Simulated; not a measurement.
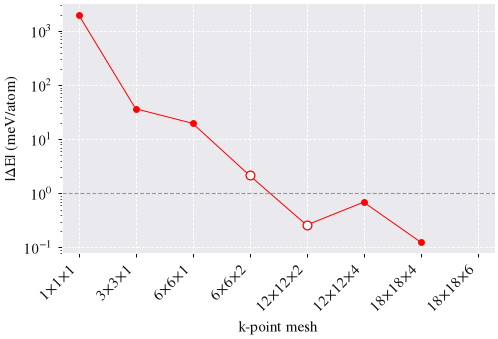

One cell, run at 8 values of the k-point mesh.
Hf2S (P6_3/mmc, 6 atoms in the cell); the program, DFT PBEsol, scalar-relativistic, plane waves, PAW; cutoff 420 eV, Gaussian smearing of 0.1 eV.
ΔE is the free energy less its value at the densest setting, 18×18×6.
Dashed lines or grey bands mark the tolerance: 1 meV/atom.
On logarithmic panels, open markers lie below the reference value and filled ones above.
The atoms sit off their equilibrium sites.

**What is enough for the free energy to 1 meV/atom?**

The free energy is within 1 meV/atom of the densest setting's value from 12×12×2 on. It is off by 2000 meV/atom at 1×1×1, 20 meV/atom at 6×6×1 and 2.1 meV/atom at 6×6×2 (on both sides of it). The system is metallic at this level.

Time and hardware: 8 timed runs behind this (PBEsol single point; inputs of 6 atoms) needed 0.48 to 16 s of wall time each (median 3 s), on one thread of AMD EPYC 9R45 (Zen 5). The hosts were shared, and the program was a development build.
